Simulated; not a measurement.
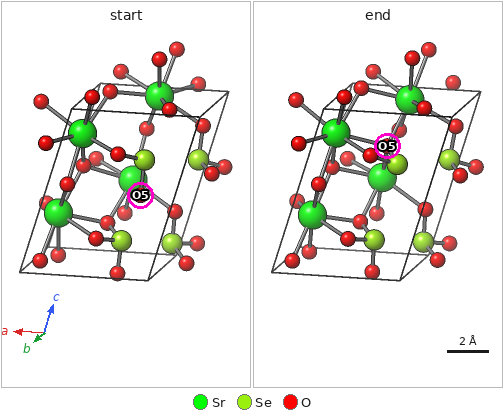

The two relaxed end points of a path for a defect cell of composition Sr4Se4O11 with an O vacancy (19 atoms in the cell). Style: ball-and-stick. Shown: the simulation cell (origin moved), from a free direction. The moving atom is ringed, with any periodic copies. Bonds to atoms that aren't drawn are left out.

The calculation used DFT, PAW plane waves, PBE.

Input
```yaml
crystal:
  lattice:
    - [6.585051, 0.0, 0.0]
    - [0.0, 5.487275, 0.0]
    - [-2.673308, 0.0, 8.520616]
  atoms:
    - { symbol: Sr, position: [0.70269508, 0.25374561, 0.17372283] }
    - { symbol: Sr, position: [0.29681871, 0.75428878, 0.32826901] }
    - { symbol: Se, position: [0.1599348, 0.2499889, 0.03286129] }
    - { symbol: Se, position: [0.84611297, 0.74896884, 0.4691426] }
    - { symbol: O, position: [0.10696149, 0.25159475, 0.33494872] }
    - { symbol: O, position: [0.89741017, 0.74654217, 0.1659326] }
    - { symbol: O, position: [0.32772488, 0.48050536, 0.08591585] }
    - { symbol: O, position: [0.6724606, 0.98328211, 0.41545877] }
    - { symbol: O, position: [0.66833037, 0.51659028, 0.40950329] }
    - { symbol: O, position: [0.33262462, 0.02121958, 0.09055673] }
    - { symbol: Sr, position: [0.70050372, 0.24298087, 0.67416378] }
    - { symbol: Sr, position: [0.29258672, 0.74823043, 0.82241687] }
    - { symbol: Se, position: [0.15867664, 0.25726643, 0.53098086] }
    - { symbol: Se, position: [0.83951727, 0.74991287, 0.96680613] }
    - { symbol: O, position: [0.11191722, 0.24390589, 0.83690709] }
    - { symbol: O, position: [0.8955194, 0.75030784, 0.66418446] }
    - { symbol: O, position: [0.32685552, 0.48226163, 0.58395146] }
    - { symbol: O, position: [0.67095832, 0.98445806, 0.91093718] }
    - { symbol: O, position: [0.67580279, 0.51705891, 0.91317789] }
kpoints:
  mp_grid: { grid: [2, 3, 2] }
magnetization:
  spin_polarized: false
scf:
  occupations: { method: gaussian, width: 0.1 }
hamiltonian:
  pseudopotentials: { kind: paw }
  xc: pbe
basis:
  ecutwfc: 420
neb:
  images: 3
  relax_end_points: true
  climbing: true
  f_tol: 0.05
  max_iterations: 40
  order_check: false
  final_atoms:
    - { symbol: Sr, position: [0.70269508, 0.25374561, 0.17372283] }
    - { symbol: Sr, position: [0.29681871, 0.75428878, 0.32826901] }
    - { symbol: Se, position: [0.1599348, 0.2499889, 0.03286129] }
    - { symbol: Se, position: [0.84611297, 0.74896884, 0.4691426] }
    - { symbol: O, position: [0.32437011, 0.01413747, 0.58519103] }
    - { symbol: O, position: [0.89741017, 0.74654217, 0.1659326] }
    - { symbol: O, position: [0.32772488, 0.48050536, 0.08591585] }
    - { symbol: O, position: [0.6724606, 0.98328211, 0.41545877] }
    - { symbol: O, position: [0.66833037, 0.51659028, 0.40950329] }
    - { symbol: O, position: [0.33262462, 0.02121958, 0.09055673] }
    - { symbol: Sr, position: [0.70050372, 0.24298087, 0.67416378] }
    - { symbol: Sr, position: [0.29258672, 0.74823043, 0.82241687] }
    - { symbol: Se, position: [0.15867664, 0.25726643, 0.53098086] }
    - { symbol: Se, position: [0.83951727, 0.74991287, 0.96680613] }
    - { symbol: O, position: [0.11191722, 0.24390589, 0.83690709] }
    - { symbol: O, position: [0.8955194, 0.75030784, 0.66418446] }
    - { symbol: O, position: [0.32685552, 0.48226163, 0.58395146] }
    - { symbol: O, position: [0.67095832, 0.98445806, 0.91093718] }
    - { symbol: O, position: [0.67580279, 0.51705891, 0.91317789] }
```

Launched with:
```bash
dft run input.yaml --threads 4 --pin off --max-ram 8192MiB --backend cpu --events-out ev --progress --plain --runs-dir out
```

Question: What barrier does the band find between them, and by what path?

Answer: The highest point, image 2, lies 0.52 eV above the start and 0.42 eV above the end; the end is at +0.09 eV relative to the start. It is a vacancy jump: a nearby atom moves into the empty site and leaves its own site empty. An O atom travels furthest, 2.70 Å from end to end, roughly along [1 −1 1], on a path that bends up to 0.77 Å away from the straight line. At the highest image its nearest neighbour (Se) is 1.76 Å away, against 1.78 Å at the start, and the surrounding atoms stand up to 0.32 Å off the mean of their end positions. The band converged in 17 iterations. The largest component of the band force went from 120 to 0.029 eV/Å. The climbing image converged on the top of the path. Its curvatures weren't checked.

Energies of the converged images:

```tsv
image	path (Å)	E (eV)
0	0.00	0.000
1	1.01	0.255
2	2.02	0.516
3	2.85	0.369
4	3.67	0.095
```

The geometry at the top of the path:

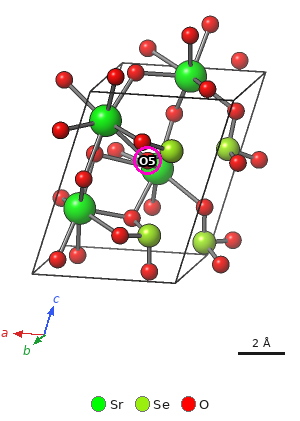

Limits of the set-up: the periodic images lie only 5.5 Å apart, so the values are limited by the cell's size.

The run took 8.9 min on 4 threads of Arm Neoverse V2 (shared host), peak memory 1.6 GiB.
